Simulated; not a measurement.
## Field-gradient calculation, with input and output: NaPH$_{4}$O$_{5}$ (part 1 of 2)

- system: NaPH$_{4}$O$_{5}$ (44 atoms in the cell)
- method: DFT, PBE, plane waves, PAW, no spin polarisation

The structure derives from a Materials Project entry. Some settings of this run were made unusual or wrong on purpose.

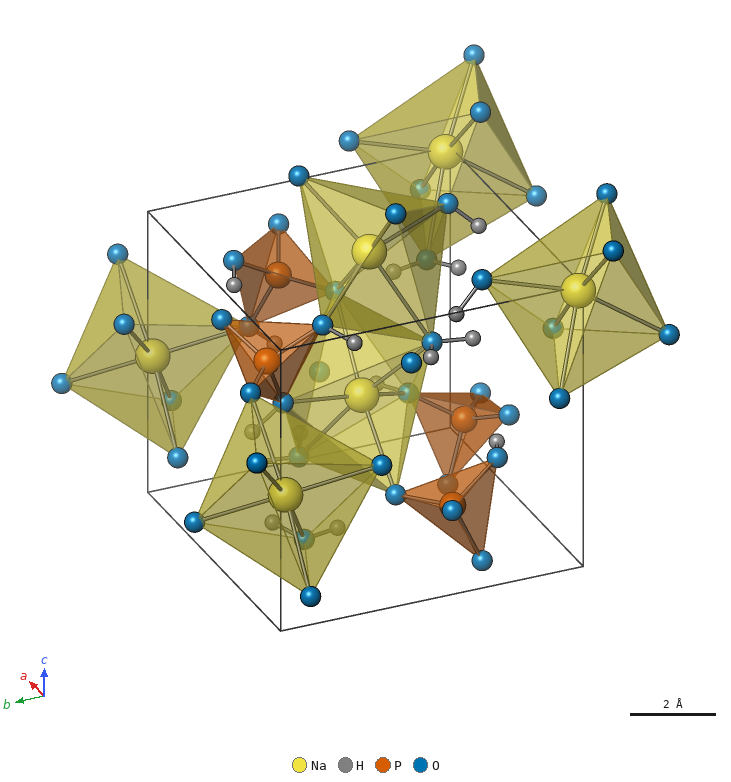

The input geometry (polyhedral view of the cell of the calculation, seen at an oblique angle; polyhedra are completed across the faces of the cell).

**Input**
```yaml
crystal:
  lattice:
    - [7.646288, 0.0, 0.0]
    - [0.0, 7.877137, 0.0]
    - [0.0, 0.0, 7.556528]
  atoms:
    - { symbol: Na, position: [0.504075, 0.485511, 0.98348] }
    - { symbol: Na, position: [0.995925, 0.985511, 0.48348] }
    - { symbol: Na, position: [0.004075, 0.014489, 0.98348] }
    - { symbol: Na, position: [0.495925, 0.514489, 0.48348] }
    - { symbol: H, position: [0.189771, 0.728342, 0.211516] }
    - { symbol: H, position: [0.810229, 0.271658, 0.711516] }
    - { symbol: H, position: [0.784374, 0.339173, 0.341243] }
    - { symbol: H, position: [0.284374, 0.160827, 0.341243] }
    - { symbol: H, position: [0.276617, 0.905053, 0.227983] }
    - { symbol: H, position: [0.310229, 0.228342, 0.711516] }
    - { symbol: H, position: [0.223383, 0.405053, 0.727983] }
    - { symbol: H, position: [0.948218, 0.603391, 0.463813] }
    - { symbol: H, position: [0.723383, 0.094947, 0.727983] }
    - { symbol: H, position: [0.551782, 0.103391, 0.963813] }
    - { symbol: H, position: [0.689771, 0.771658, 0.211516] }
    - { symbol: H, position: [0.051782, 0.396609, 0.963813] }
    - { symbol: H, position: [0.715626, 0.839173, 0.841243] }
    - { symbol: H, position: [0.776617, 0.594947, 0.227983] }
    - { symbol: H, position: [0.215626, 0.660827, 0.841243] }
    - { symbol: H, position: [0.448218, 0.896609, 0.463813] }
    - { symbol: P, position: [0.38001, 0.878671, 0.745469] }
    - { symbol: P, position: [0.11999, 0.378671, 0.245469] }
    - { symbol: P, position: [0.88001, 0.621329, 0.745469] }
    - { symbol: P, position: [0.61999, 0.121329, 0.245469] }
    - { symbol: O, position: [0.772961, 0.000403, 0.235423] }
    - { symbol: O, position: [0.570697, 0.197086, 0.055546] }
    - { symbol: O, position: [0.161771, 0.850942, 0.212388] }
    - { symbol: O, position: [0.837707, 0.787288, 0.856423] }
    - { symbol: O, position: [0.227039, 0.999597, 0.735423] }
    - { symbol: O, position: [0.048027, 0.546494, 0.827016] }
    - { symbol: O, position: [0.338229, 0.350942, 0.712388] }
    - { symbol: O, position: [0.070697, 0.302914, 0.055546] }
    - { symbol: O, position: [0.838229, 0.149058, 0.712388] }
    - { symbol: O, position: [0.272961, 0.499597, 0.235423] }
    - { symbol: O, position: [0.951973, 0.453506, 0.327016] }
    - { symbol: O, position: [0.727039, 0.500403, 0.735423] }
    - { symbol: O, position: [0.548027, 0.953506, 0.827016] }
    - { symbol: O, position: [0.337707, 0.712712, 0.856423] }
    - { symbol: O, position: [0.929303, 0.697086, 0.555546] }
    - { symbol: O, position: [0.162293, 0.212712, 0.356423] }
    - { symbol: O, position: [0.429303, 0.802914, 0.555546] }
    - { symbol: O, position: [0.661771, 0.649058, 0.212388] }
    - { symbol: O, position: [0.662293, 0.287288, 0.356423] }
    - { symbol: O, position: [0.451973, 0.046494, 0.327016] }
kpoints:
  mp_grid: { grid: [3, 2, 4] }
scf:
  occupations: { method: fermi_dirac, width: 0.02 }
  max_iter: 80
hamiltonian:
  xc: pbe
  pseudopotentials: { kind: paw }
output:
  forces: true
  stress: true
  populations: true
  efg:
    quadrupole_moments_barn: { Na: 0.104, H: 0.00285783, O: -0.02558 }
    contact_densities: true
```

Run on 1 thread of Arm Neoverse V1, 24 GiB of memory available, shared host.

Run as:
```bash
dft run input.yaml --threads 1 --pin off --max-ram 2560MiB --backend cpu --events-out ev --progress --plain --runs-dir out
```

**Log**
```
Engine: dft, aarch64-unknown-linux-gnu
Pseudopotentials: kind: paw
Pseudopotential: Na, paw, valence charge 9, recommended cutoff 420 eV (normal), Na.paw
Pseudopotential: H, paw, valence charge 1, recommended cutoff 420 eV (normal), H.paw
Pseudopotential: P, paw, valence charge 5, recommended cutoff 420 eV (normal), P.paw
Pseudopotential: O, paw, valence charge 6, recommended cutoff 420 eV (normal), O.paw
Functional definition: PBE
  parameter kappa = 0.804
  parameter beta = 0.06672455060314922
  exchange = pbe_x(kappa = kappa, mu = beta*pi^2/3)
  correlation = pbe_c(beta = beta)
Crystal: 44 atoms, lattice volume = 455.136 Å³
Basis set: ecut = 420 eV, 8887 PW (Γ), exchange–correlation on 108×108×108 points (8 copies of the dense FFT grid, shifted against one another)
Bands: 140, of which v1, the nominal top of the filled ones, is band 96 counted from 1 (95 counted from 0)
Symmetry: 4 space group operations
Space group: Pna21 (ITA 33), of the structure as read, at distance tolerance 7.7e-5 Å
k-points: 12 of 24 (time reversal used)
Non-local potential: Na, projectors of the file, l = 0: 3, l = 1: 2, l = 2: 1
Non-local potential: H, projectors of the file, l = 0: 2, l = 1: 1
Non-local potential: P, projectors of the file, l = 0: 2, l = 1: 2, l = 2: 2
Non-local potential: O, projectors of the file, l = 0: 2, l = 1: 2, l = 2: 1
PAW form: soft (Blöchl's): semilocal exchange-correlation on the pseudo side does not see the compensation charge
PAW one-centre angular grid: Na, 110 points (default); XC on 64 Gauss nodes
PAW one-centre angular grid: H, 110 points (default); XC on 64 Gauss nodes
PAW one-centre angular grid: P, 110 points (default); XC on 64 Gauss nodes
PAW one-centre angular grid: O, 110 points (default); XC on 64 Gauss nodes
Initial density: superposition of atomic densities (neutral atoms: chi_scale 0, normalization atom), corrected by the library's trained network
Initial wavefunctions: pseudopotential atomic-orbital guess
Functional: x = pbe(κ = 0.804, μ = 0.2195149727645171), c = pbe(β = 0.06672455060314922)
SCF iter   1: F=—  HF=-20591.329840 eV  |F-HF|=—  |Δ(HF+E_count)|=         —  Δρ=2.40e-3  dr2=2.37e-2  ethr=1.77e-3  ⟨swp⟩=7.2  Hψ=8185  notcnv=0  defer=247
preconditioner: auto → Resta (q_TF=auto, 2.363 Å⁻¹)  ε∞=2.5  [insulator: Δε(μ)=5.219 eV  Ē_g=19.140 eV  σ=0.020 eV  W_gap=1.00  n_scr=92 (ndim 8)  ℏωp=23.6 eV  f_vac=0.161  D(μ)=0.00/eV (n_scr^D=0)  ε∞_Penn≈2.5]
SCF iter   2: F=—  HF=-20591.318272 eV  |F-HF|=—  |Δ(HF+E_count)|=   1.16e-2  Δρ=1.16e-3  dr2=3.74e-3  ethr=1.24e-5  ⟨swp⟩=3.0  Hψ=3127  notcnv=0  defer=460
SCF iter   3: F=—  HF=-20591.315993 eV  |F-HF|=—  |Δ(HF+E_count)|=   2.28e-3  Δρ=4.29e-4  dr2=8.51e-4  ethr=1.95e-6  ⟨swp⟩=2.0  Hψ=1976  notcnv=0  defer=460
SCF iter   4: F=—  HF=-20591.316049 eV  |F-HF|=—  |Δ(HF+E_count)|=   5.57e-5  Δρ=2.01e-4  dr2=1.55e-4  ethr=4.43e-7  ⟨swp⟩=2.0  Hψ=2034  notcnv=0  defer=460
SCF iter   5: F=—  HF=-20591.316032 eV  |F-HF|=—  |Δ(HF+E_count)|=   1.61e-5  Δρ=6.36e-5  dr2=1.44e-5  ethr=8.05e-8  ⟨swp⟩=2.1  Hψ=2090  notcnv=0  defer=460
SCF iter   6: F=—  HF=-20591.316924 eV  |F-HF|=—  |Δ(HF+E_count)|=   8.92e-4  Δρ=3.59e-5  dr2=4.15e-6  ethr=7.50e-9  ⟨swp⟩=2.7  Hψ=2410  notcnv=0  defer=460
SCF iter   7: F=—  HF=-20591.316923 eV  |F-HF|=—  |Δ(HF+E_count)|=   5.92e-7  Δρ=7.04e-6  dr2=1.91e-7  ethr=2.16e-9  ⟨swp⟩=2.6  Hψ=2603  notcnv=0  defer=460
SCF iter   8: F=-20591.316924 eV  HF=-20591.316924 eV  |F-HF|=4.25e-8  |Δ(HF+E_count)|=   2.12e-7  Δρ=4.66e-6  dr2=8.09e-8  ethr=5.21e-11  ⟨swp⟩=15.9  Hψ=10286  notcnv=0
SCF 1 converged in 8 iterations: F = -20591.316924 eV  dr2 = 8.09e-8
  greatest PAW one-centre occupation: 0.999 electrons in one spin orbital (limit 2), on the Na atom at site 2 (counted from 0), in its partial waves of l = 0
```

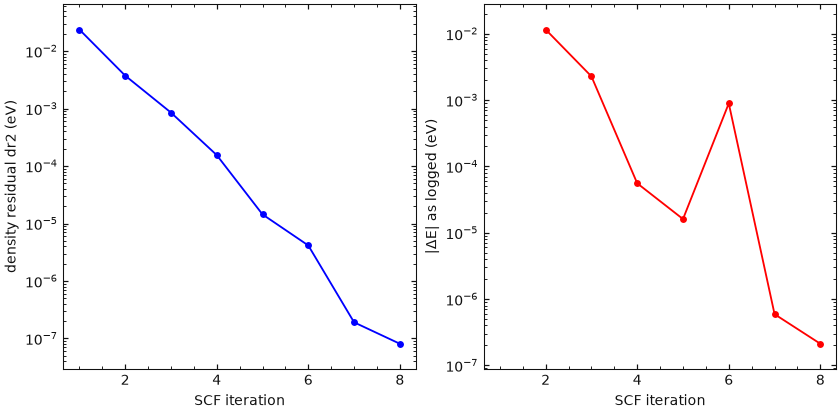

Convergence of the self-consistent field: density residual dr2 and size of the energy change against the SCF iteration. The residual falls at every step.

```
SCF converged after 8 iterations
Free energy (F): -20591.316924 eV
Harris-Foulkes:  -20591.316924 eV  (|F-HF|=4.25e-8)
Internal energy: -20591.316924 eV  (E = F + TS)
E sigma→0 (E₀):  -20591.316924 eV
Fermi energy:    3.411265 eV
--- Per-component energies (eV) ---
  E_band       = -1839.877373
  E_kinetic    = 4550.525566
  E_local      = -15539.481697  (includes V_loc(G=0)·N_el)
  E_nonlocal   = 1569.547031
  E_hartree    = 5514.227147
  E_xc         = -2030.402906
  E_vxc        = -2523.376636  (∫ρ·V_xc dr)
  E_paw        = -6509.130388  (= ΣΔE_a)
  E_vpaw       = -925.579348  (= ΣTr[D̂ρ^β])
  E_aug_tail   = 0.031384  (compensation charges beyond the density's cutoff)
  E_ewald      = -8146.633060
  E_smearing   = -0.000000  (= −TS)
  E_closure    = 0.000000  (closes the sum)
  Σ components = -20591.316924   (vs F -20591.316924, Δ=0.00e0)
--- Forces (eV/Å), atoms counted from 1 ---
  atom   1  Na     0.00311468    -0.00087127    -0.01511975
  atom   2  Na    -0.00311468    -0.00087127    -0.01511975
  atom   3  Na     0.00311468     0.00087127    -0.01511975
  atom   4  Na    -0.00311468     0.00087127    -0.01511975
  atom   5  H      0.02673907     0.12483300     0.00726550
  atom   6  H     -0.02673907    -0.12483300     0.00726550
  atom   7  H     -0.05454801    -0.05854877    -0.01163114
  atom   8  H     -0.05454801     0.05854877    -0.01163114
  atom   9  H     -0.08779840    -0.05554764    -0.01921158
  atom  10  H     -0.02673907     0.12483300     0.00726550
  atom  11  H      0.08779840    -0.05554764    -0.01921158
  atom  12  H     -0.01353533     0.01836046     0.09322584
  atom  13  H      0.08779840     0.05554764    -0.01921158
  atom  14  H      0.01353533     0.01836046     0.09322584
  atom  15  H      0.02673907    -0.12483300     0.00726550
  atom  16  H      0.01353533    -0.01836046     0.09322584
  atom  17  H      0.05454801    -0.05854877    -0.01163114
  atom  18  H     -0.08779840     0.05554764    -0.01921158
  atom  19  H      0.05454801     0.05854877    -0.01163114
  atom  20  H     -0.01353533    -0.01836046     0.09322584
  atom  21  P      0.00239681     0.07051719    -0.02366904
  atom  22  P     -0.00239681     0.07051719    -0.02366904
  atom  23  P      0.00239681    -0.07051719    -0.02366904
  atom  24  P     -0.00239681    -0.07051719    -0.02366904
  atom  25  O      0.03895162    -0.04310941     0.00604741
  atom  26  O     -0.02124154    -0.00604523    -0.11496755
  atom  27  O      0.07776680    -0.02933675     0.01056786
  atom  28  O     -0.05299743     0.11085164     0.06008521
  atom  29  O     -0.03895162     0.04310941     0.00604741
  atom  30  O      0.02566213    -0.00242333     0.00739554
  atom  31  O     -0.07776680    -0.02933675     0.01056786
  atom  32  O     -0.02124154     0.00604523    -0.11496755
  atom  33  O     -0.07776680     0.02933675     0.01056786
  atom  34  O      0.03895162     0.04310941     0.00604741
  atom  35  O     -0.02566213     0.00242333     0.00739554
  atom  36  O     -0.03895162    -0.04310941     0.00604741
  atom  37  O      0.02566213     0.00242333     0.00739554
  atom  38  O     -0.05299743    -0.11085164     0.06008521
  atom  39  O      0.02124154    -0.00604523    -0.11496755
  atom  40  O      0.05299743    -0.11085164     0.06008521
  atom  41  O      0.02124154     0.00604523    -0.11496755
  atom  42  O      0.07776680     0.02933675     0.01056786
  atom  43  O      0.05299743     0.11085164     0.06008521
  atom  44  O     -0.02566213    -0.00242333     0.00739554
  max |Σ_I F_I| component: 4.68e-5 eV/Å
--- Stress (GPa, compression-positive) ---
        0.254712      -0.000000       0.000000
       -0.000000       0.200841       0.000000
        0.000000       0.000000       0.457743
  P = ⅓ Tr σ = 0.3044 GPa (3.044 kbar)
--- PAW observables at the nuclei: V_zz in 10²¹ V/m², potentials from the cell's mean, atoms counted from 1 ---
  atom   1  Na V_zz =    +0.527037   η = 0.5217   by run symmetry: allowed   C_q = +1.3253 MHz
            electrostatic potential = -975.430729 V   contact ρ = 5903.917863 e/Å³
  atom   2  Na V_zz =    +0.527037   η = 0.5217   by run symmetry: allowed   C_q = +1.3253 MHz
            electrostatic potential = -975.430729 V   contact ρ = 5903.917863 e/Å³
  atom   3  Na V_zz =    +0.527037   η = 0.5217   by run symmetry: allowed   C_q = +1.3253 MHz
            electrostatic potential = -975.430729 V   contact ρ = 5903.917863 e/Å³
  atom   4  Na V_zz =    +0.527037   η = 0.5217   by run symmetry: allowed   C_q = +1.3253 MHz
            electrostatic potential = -975.430729 V   contact ρ = 5903.917863 e/Å³
  atom   5  H  V_zz =    +3.380914   η = 0.1298   by run symmetry: allowed   C_q = +0.2336 MHz
            electrostatic potential = -35.072692 V   contact ρ = 2.878466 e/Å³
  atom   6  H  V_zz =    +3.380914   η = 0.1298   by run symmetry: allowed   C_q = +0.2336 MHz
            electrostatic potential = -35.072692 V   contact ρ = 2.878466 e/Å³
  atom   7  H  V_zz =    +2.190480   η = 0.1392   by run symmetry: allowed   C_q = +0.1514 MHz
            electrostatic potential = -33.885195 V   contact ρ = 2.558882 e/Å³
  atom   8  H  V_zz =    +2.190480   η = 0.1392   by run symmetry: allowed   C_q = +0.1514 MHz
            electrostatic potential = -33.885195 V   contact ρ = 2.558882 e/Å³
  atom   9  H  V_zz =    +3.595606   η = 0.1206   by run symmetry: allowed   C_q = +0.2485 MHz
            electrostatic potential = -35.008519 V   contact ρ = 2.954873 e/Å³
  atom  10  H  V_zz =    +3.380914   η = 0.1298   by run symmetry: allowed   C_q = +0.2336 MHz
            electrostatic potential = -35.072692 V   contact ρ = 2.878466 e/Å³
  atom  11  H  V_zz =    +3.595606   η = 0.1206   by run symmetry: allowed   C_q = +0.2485 MHz
            electrostatic potential = -35.008519 V   contact ρ = 2.954873 e/Å³
  atom  12  H  V_zz =    +2.257949   η = 0.1204   by run symmetry: allowed   C_q = +0.1560 MHz
            electrostatic potential = -34.031297 V   contact ρ = 2.585606 e/Å³
  atom  13  H  V_zz =    +3.595606   η = 0.1206   by run symmetry: allowed   C_q = +0.2485 MHz
            electrostatic potential = -35.008519 V   contact ρ = 2.954873 e/Å³
  atom  14  H  V_zz =    +2.257949   η = 0.1204   by run symmetry: allowed   C_q = +0.1560 MHz
            electrostatic potential = -34.031297 V   contact ρ = 2.585606 e/Å³
  atom  15  H  V_zz =    +3.380914   η = 0.1298   by run symmetry: allowed   C_q = +0.2336 MHz
            electrostatic potential = -35.072692 V   contact ρ = 2.878466 e/Å³
  atom  16  H  V_zz =    +2.257949   η = 0.1204   by run symmetry: allowed   C_q = +0.1560 MHz
            electrostatic potential = -34.031297 V   contact ρ = 2.585606 e/Å³
  atom  17  H  V_zz =    +2.190480   η = 0.1392   by run symmetry: allowed   C_q = +0.1514 MHz
            electrostatic potential = -33.885195 V   contact ρ = 2.558882 e/Å³
  atom  18  H  V_zz =    +3.595606   η = 0.1206   by run symmetry: allowed   C_q = +0.2485 MHz
            electrostatic potential = -35.008519 V   contact ρ = 2.954873 e/Å³
  atom  19  H  V_zz =    +2.190480   η = 0.1392   by run symmetry: allowed   C_q = +0.1514 MHz
            electrostatic potential = -33.885195 V   contact ρ = 2.558882 e/Å³
  atom  20  H  V_zz =    +2.257949   η = 0.1204   by run symmetry: allowed   C_q = +0.1560 MHz
            electrostatic potential = -34.031297 V   contact ρ = 2.585606 e/Å³
  atom  21  P  V_zz =    -3.750110   η = 0.5212   by run symmetry: allowed
            electrostatic potential = -1485.374397 V   contact ρ = 16008.222693 e/Å³
  atom  22  P  V_zz =    -3.750110   η = 0.5212   by run symmetry: allowed
            electrostatic potential = -1485.374397 V   contact ρ = 16008.222693 e/Å³
  atom  23  P  V_zz =    -3.750110   η = 0.5212   by run symmetry: allowed
            electrostatic potential = -1485.374397 V   contact ρ = 16008.222693 e/Å³
  atom  24  P  V_zz =    -3.750110   η = 0.5212   by run symmetry: allowed
            electrostatic potential = -1485.374397 V   contact ρ = 16008.222693 e/Å³
  atom  25  O  V_zz =    +7.855327   η = 0.1729   by run symmetry: allowed   C_q = -4.8587 MHz
            electrostatic potential = -617.524608 V   contact ρ = 2157.359369 e/Å³
  atom  26  O  V_zz =   +10.993330   η = 0.9818   by run symmetry: allowed   C_q = -6.7996 MHz
            electrostatic potential = -616.265479 V   contact ρ = 2155.399092 e/Å³
```

Cost: of two timed runs behind this (inputs of 44 atoms), the shorter needed 1.7 min of wall time and the longer 2.4 min, on one thread of Arm Neoverse V1. The machines were shared with other jobs. The program was a development build.
